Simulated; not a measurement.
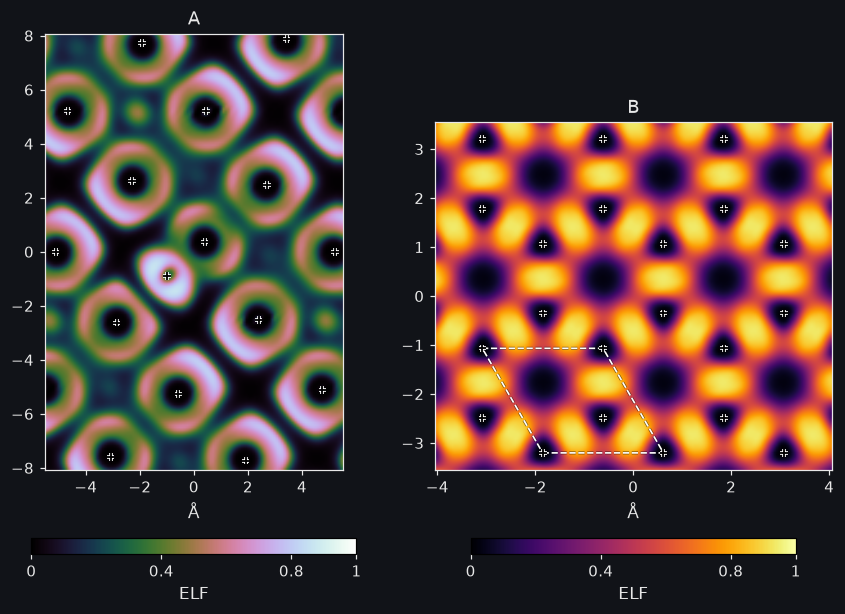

The electron localisation function of 2 systems, each on a plane through atoms (crosses mark nuclei in the plane).

Level of theory: DFT PBE+D3(BJ), scalar-relativistic, plane waves, PAW.

System 1: C, the (001) plane of the conventional cell. Space group R-3m.

System 2: Te24Mo12O (cell with a defect), the (101̄) plane of the calculation cell. Computed without spin polarisation.

```cif
data_structure
_symmetry_space_group_name_H-M 'P 1'
_symmetry_Int_Tables_number 1
_cell_length_a 10.3440
_cell_length_b 10.3440
_cell_length_c 10.3440
_cell_angle_alpha 71.643
_cell_angle_beta 71.643
_cell_angle_gamma 71.643
_cell_volume 967.99
loop_
_atom_site_label
_atom_site_type_symbol
_atom_site_fract_x
_atom_site_fract_y
_atom_site_fract_z
_atom_site_occupancy
Te1 Te 0.57644 0.25156 0.41362 1
Te2 Te 0.23698 0.91211 0.07418 1
Te3 Te 0.41208 0.08936 0.74555 1
Te4 Te 0.90831 0.08732 0.25138 1
Te5 Te 0.41410 0.58351 0.24939 1
Te6 Te 0.07586 0.25754 0.91200 1
Te7 Te 0.73591 0.91018 0.57397 1
Te8 Te 0.58235 0.75000 0.91304 1
Te9 Te 0.23504 0.41191 0.57313 1
Te10 Te 0.07474 0.75106 0.41958 1
Te11 Te 0.73669 0.41114 0.07222 1
Te12 Te 0.90690 0.58194 0.74411 1
Te13 Te 0.74519 0.42029 0.58236 1
Te14 Te 0.41275 0.08789 0.24996 1
Te15 Te 0.58441 0.26219 0.92476 1
Te16 Te 0.08754 0.25967 0.42412 1
Te17 Te 0.58693 0.76269 0.42175 1
Te18 Te 0.24583 0.42226 0.08458 1
Te19 Te 0.91325 0.08555 0.75062 1
Te20 Te 0.74713 0.92250 0.08303 1
Te21 Te 0.41046 0.58856 0.75042 1
Te22 Te 0.24728 0.92106 0.58432 1
Te23 Te 0.91333 0.58843 0.24768 1
Te24 Te 0.09996 0.77510 0.93715 1
Mo1 Mo 0.98378 0.51211 0.49640 1
Mo2 Mo 0.66115 0.15985 0.17594 1
Mo3 Mo 0.83693 0.33429 0.82102 1
Mo4 Mo 0.33878 0.33631 0.32187 1
Mo5 Mo 0.83956 0.83688 0.32123 1
Mo6 Mo 0.48393 0.51487 0.99891 1
Mo7 Mo 0.16165 0.15922 0.67680 1
Mo8 Mo 0.97998 0.02283 0.00078 1
Mo9 Mo 0.65922 0.65890 0.67418 1
Mo10 Mo 0.48463 0.01393 0.49838 1
Mo11 Mo 0.16352 0.65511 0.18492 1
Mo12 Mo 0.34768 0.83874 0.81713 1
O1 O 0.01795 0.69307 0.85508 1
```

Question: Which map belongs to which system?

Answer: Panel A is system 2, Te24Mo12O: the plane holds Te and O. Te–O (1.88 Å): the ELF peaks at about 0.70 in the valence shell of O, 0.6 Å from its nucleus, and is about 0.45 at the midpoint. Panel B is system 1, C: the plane holds C. C–C (1.42 Å): the ELF peaks at about 0.95 between the atoms: localised, covalent bonding.

Wall times: PBE+D3(BJ) cell relaxation (2 atoms), 23 s on one thread of Intel Xeon Platinum 8375C (Ice Lake); PBE+D3(BJ) relaxation (37 atoms), 12 min on 4 threads of Intel Xeon 6975P-C (Granite Rapids). Launch command of the longer: `dft run input.yaml --threads 4 --pin off --max-ram 10240MiB --backend cpu --events-out ev --progress --plain --runs-dir out`. The times give a sense of scale, and aren't a controlled comparison. The hosts were shared, so the times are rough. The program was a development build.
